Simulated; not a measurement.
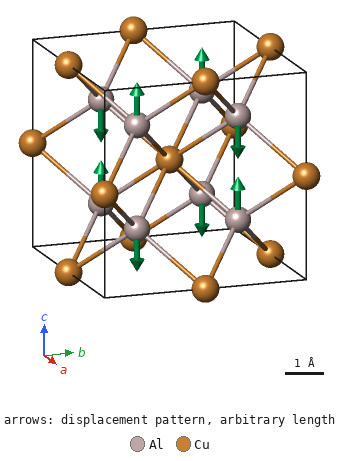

Lattice vibrations of a crystal of Al2Cu, at the zone centre. The optical levels lie at 269 (×3), 291 (×3) cm⁻¹. One mode is drawn. Displacements are drawn as green arrows; their common scale and sign are arbitrary. Style: ball-and-stick. Shown: the conventional cell (4 times the calculation's cell), slightly off an axis. Lengths and directions refer to the drawn axes.

Method: DFT r2SCAN, scalar-relativistic, plane waves, PAW. (plane-wave cutoff 500 eV; k-point mesh 16 × 16 × 16; occupations gaussian; smearing width 0.15 eV; no spin polarisation)

> Which of these frequencies is the drawn mode's?

The level at 291 cm⁻¹. This is the T₂g mode (triply degenerate; one member of the set is drawn), the highest optical level, Raman-active by symmetry. The Cu atoms stay at rest; atoms of one kind move against one another, with no net shift of their sublattice.

The r2SCAN phonon run behind this took 2.8 min on 2 threads of Intel Xeon Platinum 8375C (Ice Lake), with a peak memory of 1.7 GiB. The host was shared with other jobs. The program was a development build.
